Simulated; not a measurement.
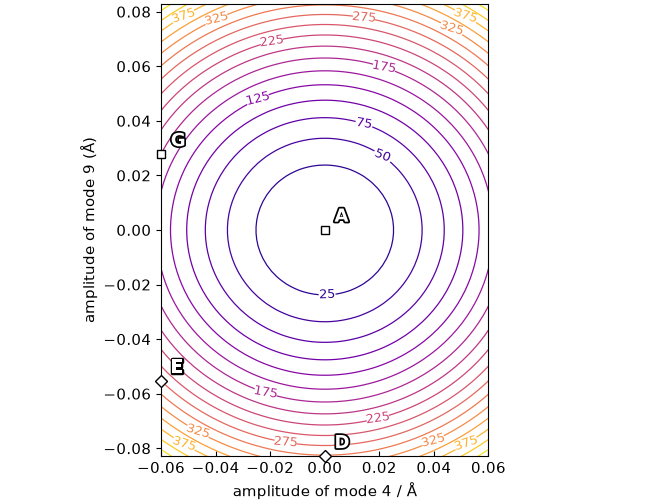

BN (P6_3mc, No. 186; 8 atoms in the cell). The energy is mapped over two normal modes frozen in (zone-centre modes of the 8-atom cell of this scan, which folds in the wave vector (0, 1/2, 1/2) of the primitive cell). Coordinates scanned: (1) amplitude of mode 4 (476 cm⁻¹), largest displacement; (2) amplitude of mode 9 (626 cm⁻¹), largest displacement. Nothing is relaxed (the cell and all other modes fixed). The scan uses a 7 × 7 grid; 16 points were computed and 33 follow by symmetry. Points are written as (first, second). Energies are in meV per cell, from the lowest grid point. Computed with DFT LDA, scalar-relativistic, plane waves, PAW. Settings: cutoff 520 eV, k-mesh 10×10×10, gaussian smearing 0.05 eV, no spin polarisation.

Drawn: contour lines labelled in meV, lettered points. Between grid points the surface is interpolated.

Question: Rank the lettered points by energy, lowest first.

Answer: A (0 meV), G (175 meV), E (275 meV), D (303 meV).

PAW datasets: the set soft_1.

Time and hardware: the run behind this (8 atoms in its input) took 16 min of wall time on 2 threads of Arm Neoverse N1. The command was `dft run input.yaml --threads 2 --pin off --max-ram 4096MiB --backend cpu --events-out ev --progress --plain --runs-dir out`. The host was shared with other jobs. The program was a development build.
